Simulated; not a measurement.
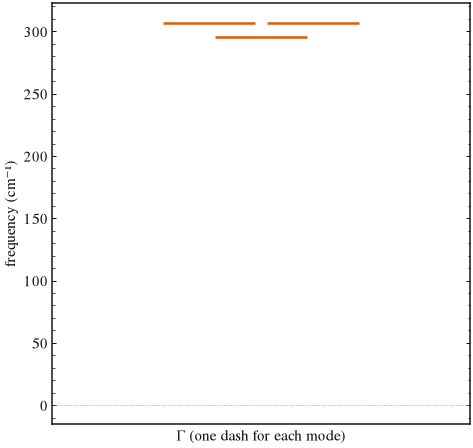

Plotted: zone-centre optical phonon frequencies (the three acoustic modes are left out) for HfS, space group P-6m2 (No. 187).

The given structure:
```yaml
crystal:
  lattice:
    - [3.39853, 0.00000, 0.00000]
    - [-1.69926, 2.94321, 0.00000]
    - [0.00000, 0.00000, 3.45154]
  atoms:
    - { symbol: Hf, position: [0.00000, 0.00000, 0.00000] }
    - { symbol: S, position: [0.66667, 0.33333, 0.50000] }
```

Calculation: harmonic phonon frequencies at the zone centre with atoms at rest in the given cell, without the long-range term of polar modes, the three translations left out, imaginary frequencies are negative; plane waves with PAW datasets, Γ-centred k mesh. Level: PBE, no spin polarisation.

```tsv
setting	value
wave cutoff	420 eV
k mesh	18×18×16
occupations	Fermi–Dirac
smearing width	0.15 eV
pressure	0 GPa
phonon method	linear response
```

### What do the frequencies say about stability?

No frequency is imaginary, so the structure is stable to these displacements (zone-boundary modes weren't tested here).

### What is the highest frequency?

The highest mode lies at 307.1 cm⁻¹.

Keep in mind: metal sensitive to the k mesh.

Time and hardware: the PBE phonon run behind this took 5.2 min of wall time on one thread of Arm Neoverse V1, with a peak memory of 1.6 GiB. Launch command: `dft run input.yaml --threads 1 --pin off --max-ram 2560MiB --backend cpu --events-out ev --progress --plain --runs-dir out`. The host was shared with other jobs. The program was a development build.
